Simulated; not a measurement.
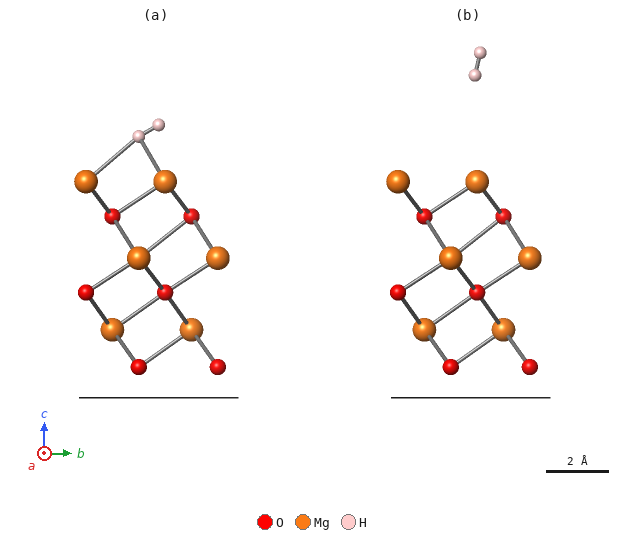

The structure of a slab of composition Mg6HO6 (cut from the Fm-3m phase) before (left) and after (right) a constrained relaxation, at one scale.

A ball-and-stick model of the cell of the calculation, outlined in the plane, without the vacuum (origin shifted), seen along the a axis.

Case: 1 H2 a cell, tilted, over a hollow Mg-Mg-Mg site. The slab is the (1 1 1) face of MgO with H2 on it. 12 atoms are held fixed.

Theory: DFT PBE+D3(BJ), scalar-relativistic, plane waves, PAW. (plane-wave cutoff 420 eV; k-point mesh 3 × 3 × 1; occupations gaussian; smearing width 0.05 eV; no spin polarisation; dipole correction; atoms relaxed in a fixed cell; force threshold 0.04 eV/Å; at most 100 steps)

### Describe what moved and what it gained.

Over 20 accepted moves (24 points after the start) the energy falls by 0.671 eV per cell of the calculation. Largest force component left free by the constraints: 1.4 eV/Å at the start, 0.0098 eV/Å at the end. The line search rejected the trial step at point 16 of the run, counted from 0. 3 steps only repeated the SCF at the same geometry. The forces were under the threshold at step 14 (counted from 0), but the run went on from there. The atom that moves furthest is an H atom (2.37 Å at 8° to the normal (+c side)). By element the largest moves are H 2.37 Å, Mg 0.01 Å. O stays in place. The cell stays as it was. Some distances before and after: H–Mg 2.261 → 4.279 Å, H–Mg 2.261 → 3.782 Å. Cost: 8.6 min on 4 threads of Arm Neoverse V1 (shared host), peak memory 2 GiB.

Limits of the set-up: the periodic images lie only 6.0 Å apart, so the values are limited by the cell's size.
